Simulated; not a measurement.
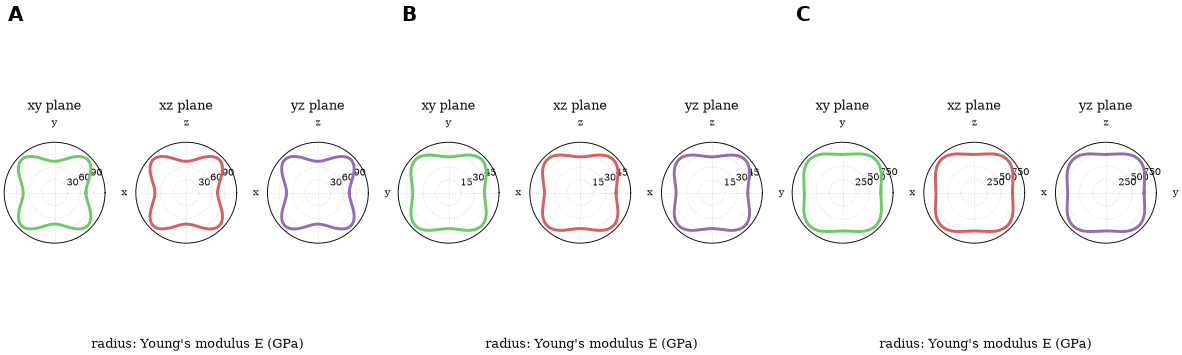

Each panel shows the Young's modulus as a function of direction in the xy, xz and yz planes for one of these solids: AlAs, F-43m (No. 216), 22.7 Å³/atom; BN, F-43m (No. 216), 6.0 Å³/atom; LiCl, Fm-3m (No. 225), 16.9 Å³/atom.

How it was computed, with an electronic-structure code: plane-wave DFT, no spin polarisation; elastic constants in Voigt order on the axes of the given cell. Level: PBE.

Question: Match the panels to the solids.

Answer: A is AlAs (E along x, y, z: 73.1, 73.1, 73.1 GPa); B is LiCl (E along x, y, z: 42, 42, 42 GPa); C is BN (E along x, y, z: 718, 718, 718 GPa).

For BN, limits of the calculation: pulay correction over one gpa.

Timing: 3 timed runs behind this (PBE elastic-constant) took 2.8 to 54 s of wall time each, on 2 threads of various Arm Neoverse and Intel Xeon processors. Shared hosts; development build.
